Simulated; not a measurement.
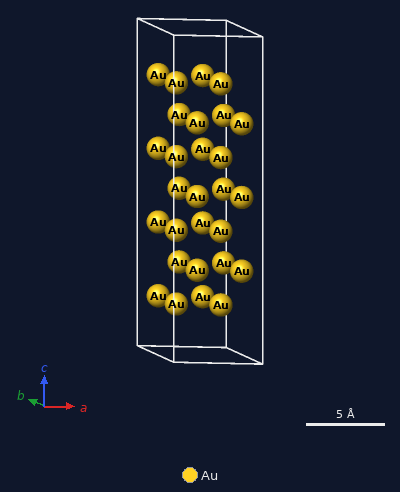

Figure 1. The structure as given in the input (spheres-only view of the 2 × 2 repeat of the cell, with the vacuum cut short, seen slightly off an axis). An atom can appear more than once, as a periodic image.

# Au: single-point calculation (part 1 of 2)

The run: single-point calculation of Au (slab, 7 atoms in the cell). Method and program: DFT r2SCAN, scalar-relativistic, plane waves, PAW, no spin polarisation.

The structure derives from an entry of the Crystallography Open Database. It belongs to a series of runs on one base structure; here: vacuum: 22. Figures and captions count atoms from 1; the log counts them from 0 in places.

Output
```
Engine: dft, aarch64-unknown-linux-gnu
Pseudopotentials: kind: paw
Pseudopotential: Au, paw, valence charge 19, recommended cutoff 500 eV (meta_gga), Au.paw
Functional definition: r2SCAN
  parameter k0 = 0.174
  parameter k1 = 0.065
  parameter a1 = 4.9479
  exchange = r2scan_x(k0 = k0, k1 = k1, a1 = a1)
  correlation = r2scan_c
Crystal: 7 atoms, lattice volume = 264.744 Å³
Basis set: ecut = 500 eV, 6637 PW (Γ), exchange–correlation on 96×96×1080 points (64 copies of the dense FFT grid, shifted against one another)
Bands: 80, of which v1, the nominal top of the filled ones, is band 67 counted from 1 (66 counted from 0)
Symmetry: 6 space group operations
k-points: 19 of 144 (time reversal used)
Non-local potential: Au, projectors of the file, l = 0: 3, l = 1: 2, l = 2: 2, l = 3: 1
PAW form: soft (Blöchl's): semilocal exchange-correlation on the pseudo side does not see the compensation charge
PAW frozen core: Au, regenerated for the run's functional (the file was generated under x = pbe(κ = 0.804, μ = 0.2195149727645171), c = pbe(β = 0.06672455060314922))
PAW one-centre angular grid: Au, 590 points (default); XC on 160 Gauss nodes
Initial density: superposition of atomic densities (neutral atoms: chi_scale 0, normalization atom), corrected by the library's trained network
Initial wavefunctions: pseudopotential atomic-orbital guess
Functional: x = r2scan, c = r2scan; τ floored in thin density (d = 2e-4 eV/Å³)
SCF iter   1: F=—  HF=-92143.811438 eV  |F-HF|=—  |Δ(HF+E_count)|=         —  Δρ=1.06e-2  dr2=1.53e0  dr2_τ=2.51e-2  ethr=1.77e-3  p=0.000 e·Å  D=4.41e-13 V/Å  ΔV_dip=-0.00 eV  dr2_dipole=9.52e-7  V_vac-E_F(+/−)=4.73/4.73 eV  ⟨swp⟩=7.9  Hψ=6282  notcnv=0  defer=28
efield: sawtooth ramp at fractional position 0.9800 (placed from the atoms, in the widest stretch of the axis that holds none; the zero of the levels goes with the place), width 0.0400; the density the first Hamiltonian is built on has a dipole p = 0.000 e·Å; the dipole correction subtracts the counter field D = 4.41e-13 V/Å, which shifts the + side's vacuum level by -0.00 eV against the − side's; the planar-averaged density in the ramp window peaks in size at 9.4e-6 e/Å³
preconditioner: auto → LDOS  [metal: Δε(μ)=0.083 eV  Ē_g=9.705 eV  σ=0.100 eV  W_gap=0.44  n_scr=28 (ndim 8)  ℏωp=20.0 eV  f_vac=0.509  D(μ)=2.96/eV (n_scr^D=16)  β→1.0]
SCF iter   2: F=—  HF=-92143.826964 eV  |F-HF|=—  |Δ(HF+E_count)|=   1.55e-2  Δρ=1.05e-2  dr2=6.60e-1  dr2_τ=3.86e-2  ethr=1.15e-3  p=-0.000 e·Å  D=-1.11e-5 V/Å  ΔV_dip=0.00 eV  dr2_dipole=8.13e-8  V_vac-E_F(+/−)=5.47/5.47 eV  ⟨swp⟩=2.6  Hψ=2657  notcnv=0  defer=103
SCF iter   3: F=—  HF=-92143.733775 eV  |F-HF|=—  |Δ(HF+E_count)|=   9.32e-2  Δρ=1.30e-3  dr2=1.62e-2  dr2_τ=1.33e-3  ethr=4.96e-4  p=-0.000 e·Å  D=-9.04e-6 V/Å  ΔV_dip=0.00 eV  dr2_dipole=8.39e-8  V_vac-E_F(+/−)=5.12/5.12 eV  ⟨swp⟩=2.0  Hψ=2266  notcnv=0  defer=103
SCF iter   4: F=—  HF=-92143.733748 eV  |F-HF|=—  |Δ(HF+E_count)|=   2.75e-5  Δρ=8.66e-4  dr2=9.46e-3  dr2_τ=3.38e-4  ethr=1.22e-5  p=0.000 e·Å  D=8.16e-6 V/Å  ΔV_dip=-0.00 eV  dr2_dipole=2.87e-8  V_vac-E_F(+/−)=5.27/5.27 eV  ⟨swp⟩=2.9  Hψ=2875  notcnv=0  defer=104
SCF iter   5: F=—  HF=-92143.732563 eV  |F-HF|=—  |Δ(HF+E_count)|=   1.18e-3  Δρ=3.49e-4  dr2=8.91e-4  dr2_τ=2.10e-5  ethr=7.11e-6  p=0.000 e·Å  D=3.13e-7 V/Å  ΔV_dip=-0.00 eV  dr2_dipole=1.45e-10  V_vac-E_F(+/−)=5.21/5.21 eV  ⟨swp⟩=2.0  Hψ=1993  notcnv=0  defer=104
SCF iter   6: F=—  HF=-92143.732614 eV  |F-HF|=—  |Δ(HF+E_count)|=   5.13e-5  Δρ=1.16e-4  dr2=1.07e-4  dr2_τ=3.41e-6  ethr=6.70e-7  p=0.000 e·Å  D=2.67e-6 V/Å  ΔV_dip=-0.00 eV  dr2_dipole=2.99e-9  V_vac-E_F(+/−)=5.20/5.20 eV  ⟨swp⟩=2.0  Hψ=2149  notcnv=0  defer=104
SCF iter   7: F=—  HF=-92143.732625 eV  |F-HF|=—  |Δ(HF+E_count)|=   1.07e-5  Δρ=3.34e-5  dr2=3.74e-6  dr2_τ=4.19e-7  ethr=8.06e-8  p=-0.000 e·Å  D=-1.18e-6 V/Å  ΔV_dip=0.00 eV  dr2_dipole=1.06e-9  V_vac-E_F(+/−)=5.19/5.19 eV  ⟨swp⟩=2.0  Hψ=2149  notcnv=0  defer=104
SCF iter   8: F=—  HF=-92143.732436 eV  |F-HF|=—  |Δ(HF+E_count)|=   1.89e-4  Δρ=1.03e-5  dr2=2.81e-7  dr2_τ=2.24e-8  ethr=2.81e-9  p=0.000 e·Å  D=1.59e-6 V/Å  ΔV_dip=-0.00 eV  dr2_dipole=1.05e-9  V_vac-E_F(+/−)=5.19/5.19 eV  ⟨swp⟩=2.2  Hψ=2369  notcnv=0  defer=104
iter 9 met the thresholds in force, and the SCF goes on: an eigenvalue changes by 11.88 meV, over its tolerance of 10.00 meV (output.eigenvalues, Limitations)
SCF iter   9: F=-92143.732436 eV  HF=-92143.732436 eV  |F-HF|=9.28e-9  |Δ(HF+E_count)|=   3.32e-7  Δρ=2.69e-6  dr2=3.48e-8  dr2_τ=2.12e-9  ethr=7.52e-11  p=-0.000 e·Å  D=-3.31e-6 V/Å  ΔV_dip=0.00 eV  dr2_dipole=4.93e-9  V_vac-E_F(+/−)=5.19/5.19 eV  ⟨swp⟩=22.1  Hψ=14015  notcnv=0
iter 10 met the thresholds in force, and the SCF goes on: an eigenvalue changes by 11.39 meV, over its tolerance of 10.00 meV (output.eigenvalues, Limitations)
SCF iter  10: F=-92143.732436 eV  HF=-92143.732436 eV  |F-HF|=1.82e-8  |Δ(HF+E_count)|=   1.76e-8  Δρ=1.09e-6  dr2=1.42e-8  dr2_τ=4.34e-10  ethr=2.62e-11  p=0.000 e·Å  D=4.75e-6 V/Å  ΔV_dip=-0.00 eV  dr2_dipole=9.34e-9  V_vac-E_F(+/−)=5.19/5.19 eV  ⟨swp⟩=9.9  Hψ=10826  notcnv=0
Mixer restart at iter 10: flushing history
SCF iter  11: F=-92143.732186 eV  HF=-92143.732438 eV  |F-HF|=2.52e-4  |Δ(HF+E_count)|=   1.82e-6  Δρ=2.48e-5  dr2=1.56e-4  dr2_τ=2.13e-7  ethr=1.07e-11  p=-0.000 e·Å  D=-1.08e-4 V/Å  ΔV_dip=0.00 eV  dr2_dipole=9.66e-5  V_vac-E_F(+/−)=5.19/5.18 eV  ⟨swp⟩=3.6  Hψ=3191  notcnv=0  κ⁻¹=1.0e0(r=1)
SCF iter  12: F=-92143.732435 eV  HF=-92143.732436 eV  |F-HF|=1.38e-6  |Δ(HF+E_count)|=   1.76e-6  Δρ=4.71e-6  dr2=1.37e-6  dr2_τ=6.65e-9  ethr=1.07e-11  p=-0.000 e·Å  D=-2.43e-5 V/Å  ΔV_dip=0.00 eV  dr2_dipole=3.62e-8  V_vac-E_F(+/−)=5.19/5.19 eV  ⟨swp⟩=3.1  Hψ=2827  notcnv=0  κ⁻¹=9.5e-4(r=2)
SCF iter  13: F=-92143.732436 eV  HF=-92143.732436 eV  |F-HF|=1.96e-7  |Δ(HF+E_count)|=   4.84e-8  Δρ=2.49e-6  dr2=1.97e-7  dr2_τ=2.19e-9  ethr=1.07e-11  p=-0.000 e·Å  D=-1.33e-6 V/Å  ΔV_dip=0.00 eV  dr2_dipole=2.41e-9  V_vac-E_F(+/−)=5.19/5.19 eV  ⟨swp⟩=3.1  Hψ=2566  notcnv=0  κ⁻¹=8.3e-5(r=3)
SCF iter  14: F=-92143.732436 eV  HF=-92143.732436 eV  |F-HF|=4.11e-7  |Δ(HF+E_count)|=   1.91e-9  Δρ=2.10e-6  dr2=4.12e-7  dr2_τ=1.49e-9  ethr=1.07e-11  p=0.000 e·Å  D=1.64e-6 V/Å  ΔV_dip=-0.00 eV  dr2_dipole=2.26e-9  V_vac-E_F(+/−)=5.19/5.19 eV  ⟨swp⟩=12.3  Hψ=10592  notcnv=0  κ⁻¹=3.4e-5(r=4)
SCF iter  15: F=-92143.732436 eV  HF=-92143.732436 eV  |F-HF|=4.74e-9  |Δ(HF+E_count)|=   1.39e-8  Δρ=6.07e-7  dr2=5.23e-9  dr2_τ=1.30e-10  ethr=1.07e-11  p=0.000 e·Å  D=2.12e-7 V/Å  ΔV_dip=-0.00 eV  dr2_dipole=5.70e-12  V_vac-E_F(+/−)=5.19/5.19 eV  ⟨swp⟩=9.2  Hψ=10429  notcnv=0
SCF 1 converged in 15 iterations: F = -92143.732436 eV  dr2 = 5.23e-9
  greatest PAW one-centre occupation: 1.003 electrons in one spin orbital (limit 2), on the Au atom at site 6 (counted from 0), in its partial waves of l = 0
WARN: The output density's exchange-correlation potential varies sharply where the density is thin. Do not read a vacuum level from v_tot or v_xc, or from such a field of the output density. On a cell that repeats whose density bears no net charge and no dipole along the vacuum's axis use v_es (v_loc + v_h of the components); under efield.dipole_correction with no amplitude use v_es + v_field, which holds any external_charges[].barrier, or the levels of the report's work_function block, which leave it out; under a non-zero efield.amplitude the vacuum is tilted and has no level; on a cell that repeats and bears such a dipole with no correction it is tilted too, and efield.dipole_correction with no amplitude gives each side of its ramp a level where efield: is served; in a cell that repeats whose density bears a net charge (total_charge, or a fill off its count) it is curved and has none; of a slab under crystal.periodic whose density bears no net charge use v_es, which has a level on each side, short of where the two are joined; of another it falls or rises all the way out and has none; of a slab beside external_charges read slab_vacuum_level instead, which it has where they leave it neutral. The grid or the basis barely resolves most such structure, and the values can differ between equally converged runs; as a rule a tighter scf.convergence.dr2_threshold does not remove it. Where the density itself ripples (under the LDA too) a higher basis.ecutwfc lessens it. The files hold the spikes' plane waves up to the density's cutoff. Files: v_tot_of_output_density and the like, and their columns of v_z.tsv (output.write_potential); v_xc_of_output_density and the like, and their columns of v_comp_z.tsv (output.write_potential_components). Measured: with its Gaussian average of σ = 0.25 Å subtracted twice, the exchange-correlation potential is over 0.1 eV at 21269 of the grid points where the equally averaged density (valence and model cores) is under 1e-3 e/Å³, and 1.61 eV at the most among them, at an averaged density of 2.9e-9 e/Å³. The input density's (outcome.potential() and, of a run that writes arrays, v_tot and v_xc) is over 0.1 eV, so measured, at 11682 points of its own thin density, 0.575 eV at the most. See output.write_potential in the manual, Limitations
SCF converged after 15 iterations
an eigenvalue changed by more than its tolerance at an iteration that met the thresholds in force, so the SCF went on 2 times, its first undamped step at iteration 10: the last check found none over its tolerance
Free energy (F): -92143.732436 eV
Harris-Foulkes:  -92143.732436 eV  (|F-HF|=4.74e-9)
Internal energy: -92143.716815 eV  (E = F + TS)
E sigma→0 (E₀):  -92143.724626 eV
Entropy (-TS):   -0.015621 eV (-2.232 meV/atom)
Fermi energy:    6.360710 eV
Dipole field:    D = 0.000003 V/Å  (p = 0.000004 e·Å, saw-weighted, corrected)
Work function:   Φ+ = 5.1860 eV   Φ− = 5.1861 eV
Levels:          The Fermi level and band energies are counted from a zero that moves with the ramp; work functions are not
--- Per-component energies (eV) ---
  E_band       = -3434.397493
  E_kinetic    = 4235.712709
  E_local      = -403207.637306  (includes V_loc(G=0)·N_el)
  E_nonlocal   = 532.354932
  E_hartree    = 199815.541973
  E_xc         = -1523.665408
  E_vxc        = -2143.432936  (∫ρ·V_xc dr)
  E_paw        = -68119.722500  (= ΣΔE_a)
  E_vpaw       = -2629.263194  (= ΣTr[D̂ρ^β])
  E_aug_tail   = 0.004979  (compensation charges beyond the density's cutoff)
  E_vtau       = 146.785221  (kinetic-family band-sum trace: ∫τ·v_τ [+ j·A + Jᵃ·Aᵃ] dr)
  E_efield     = 0.000000  (sawtooth field / dipole correction)
  E_vefield    = 0.000000  (∫n·V_field dr)
  E_ewald      = 176124.928072
  E_core_change = -1.234266  (= ΣΔE_core)
  E_smearing   = -0.015621  (= −TS)
  E_closure    = -0.000000  (closes the sum)
  Σ components = -92143.732436   (vs F -92143.732436, Δ=0.00e0)
--- Forces (eV/Å), atoms counted from 1 ---
  atom   1  Au     0.00000000     0.00000000    -0.08966729
  atom   2  Au    -0.00000000    -0.00000000     0.12220037
  atom   3  Au     0.00000000     0.00000000     0.02291082
  atom   4  Au    -0.00000000    -0.00000000    -0.00001431
  atom   5  Au     0.00000000     0.00000000    -0.02289669
  atom   6  Au    -0.00000000    -0.00000000    -0.12218623
  atom   7  Au     0.00000000     0.00000000     0.08966022
  max |Σ_I F_I| component: 6.89e-6 eV/Å
--- Stress (GPa, compression-positive) ---
       -1.471851       0.000000       0.000000
        0.000000      -1.471851       0.000000
        0.000000       0.000000       0.004794
  P = ⅓ Tr σ = -0.9796 GPa (-9.796 kbar)
--- Band table (eV; the first three rows and the last of 19) ---
```

Run time: the r2SCAN single point behind this (7 atoms in its input) needed 1.7 min on 2 threads of Arm Neoverse V1, with a peak memory of 1.2 GiB. The command was `dft run input.yaml --threads 2 --pin off --max-ram 5120MiB --backend cpu --events-out ev --progress --plain --runs-dir out`. The host was shared with other jobs. The program was a development build.
